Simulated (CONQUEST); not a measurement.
# Energy of TiClO along an even scaling of the cell

System: TiClO (Pmmn, 6 atoms in the cell).
Method: Kohn-Sham DFT of a periodic cell, PBEsol, PseudoDojo NC PBEsol, no spin polarisation (CONQUEST 1.3).

The 7 runs differ only in the geometry, by an even scaling of the cell at fixed fractional positions. The structure derives from an entry of the Crystallography Open Database.

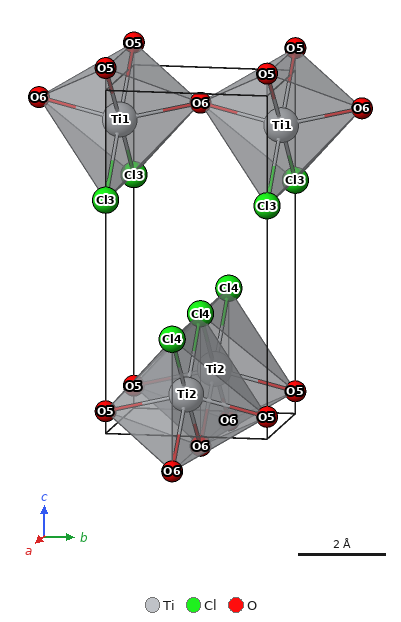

Figure 1. The structure of run 4 (polyhedral view of the cell of the calculation, seen slightly off an axis; polyhedra are completed across the faces of the cell; atoms are numbered from 1 in the order of the input). An atom can appear more than once, as a periodic image.

**Input of run 4**
```
IO.Title TiClO
IO.Coordinates coords.dat
IO.FractionalAtomicCoords T
IO.Iprint 2
IO.Iprint_init 1
General.NumberOfSpecies 3
General.PseudopotentialType hamann
AtomMove.TypeOfRun static
AtomMove.FullStress T
Grid.PointsAlongX 36
Grid.PointsAlongY 40
Grid.PointsAlongZ 96
DM.SolutionMethod diagon
Diag.MPMesh T
Diag.GammaCentred T
Diag.MPMeshX 8
Diag.MPMeshY 7
Diag.MPMeshZ 4
Diag.kT 0.00183747
minE.SCTolerance 1e-6
SC.MaxIters 100
IO.AtomChargeOutput T
%block ChemicalSpeciesLabel
1 47.880 Ti
2 35.450 Cl
3 16.000 O
%endblock
```

Command:
```bash
OMP_NUM_THREADS=1 Conquest
```

Lattice vectors (Å) and fractional positions of run 4:
```
   3.380000    0.000000    0.000000
   0.000000    3.790000    0.000000
   0.000000    0.000000    8.030000
Ti  0.500000  0.000000  0.878000
Ti  0.000000  0.500000  0.122000
Cl  0.000000  0.000000  0.680000
Cl  0.500000  0.500000  0.320000
O   0.000000  0.000000  0.065000
O   0.500000  0.500000  0.935000
```

Run 2 has the same physical settings and fractional positions; its lattice vectors (Å) are:
```
   3.334319    0.000000    0.000000
   0.000000    3.738778    0.000000
   0.000000    0.000000    7.921473
```

**Results, with one run withheld**

```tsv
run	volume per atom (Å³)	free energy per atom, from the lowest run given (meV)	pressure (GPa)
1	16.116	15.66	6.59
2	16.459	?	?
3	16.801	0.02	1.11
4	17.144	0.00	−1.09
5	17.487	4.72	−3.31
6	17.830	13.80	−5.18
7	18.173	26.74	−6.95
```

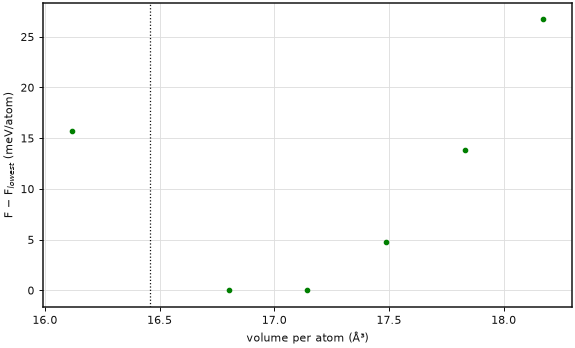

Figure 2. Free energy per atom of the runs given; the dotted line marks run 2.

Estimate the energy of run 2 from the others.

A cubic polynomial in V^(−2/3) (the Birch–Murnaghan form), fitted to the 6 runs given, misses them by at most 0.04 meV per atom. With x = V^(−2/3) − 0.14987 Å⁻², it reads F = 0.84039 − 1848 x + 5.9495e+05 x² − 1.6093e+06 x³ (meV per atom). At run 2 it gives 5.05 meV per atom, and the run itself gives 5.01. The slope of the fit gives a pressure −dF/dV of 3.62 GPa there, and the run prints 3.50 GPa. The two needn't agree exactly: the fit is approximate, and the printed stress carries an error of its own. The fit has its minimum at 16.970 Å³ per atom, where V d²F/dV² gives 113 GPa. Cell shape and fractional positions are held, so this is the stiffness under even scaling; the relaxed bulk modulus wasn't computed and can be far lower in a crystal of layers, chains or molecules like this one.

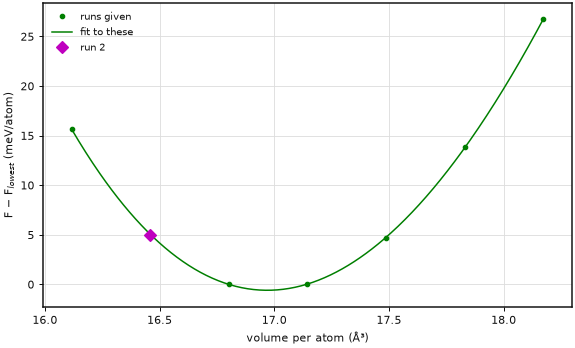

Figure 3. The fit and the withheld run.

**Some lines of the output (run 2)**
```
[...]
          DFT Total Energy                 :      -184.578590924589520 Ha
          Free Energy (E-TS)               :      -184.580393203451109 Ha
          DFT Total Energy                 :      -184.578608012718689 Ha
          Free Energy (E-TS)               :      -184.580393800735919 Ha
          DFT Total Energy                 :      -184.578609045474224 Ha
          Free Energy (E-TS)               :      -184.580393564020596 Ha
          DFT Total Energy                 :      -184.578608842987990 Ha
          Free Energy (E-TS)               :      -184.580393707195611 Ha
          DFT Total Energy                 :      -184.578608957763095 Ha
          Free Energy (E-TS)               :      -184.580393795683193 Ha
          DFT Total Energy                 :      -184.578609112502619 Ha
      | Free Energy as E-TS      =      -184.580393795683193 Ha
      |* DFT total energy        =      -184.578609112502619 Ha
    force: Average pressure:      3.50244253 GPa
```

Notes: With a small basis of atomic orbitals these values can differ much from converged plane-wave results.

Cost: 7 timed runs behind this (PBEsol equation of state) took 2.1 to 2.9 min of wall time each (median 2.4 min), on one thread of Intel Xeon Platinum 8488C (Sapphire Rapids). The hosts were shared, so the times are rough.
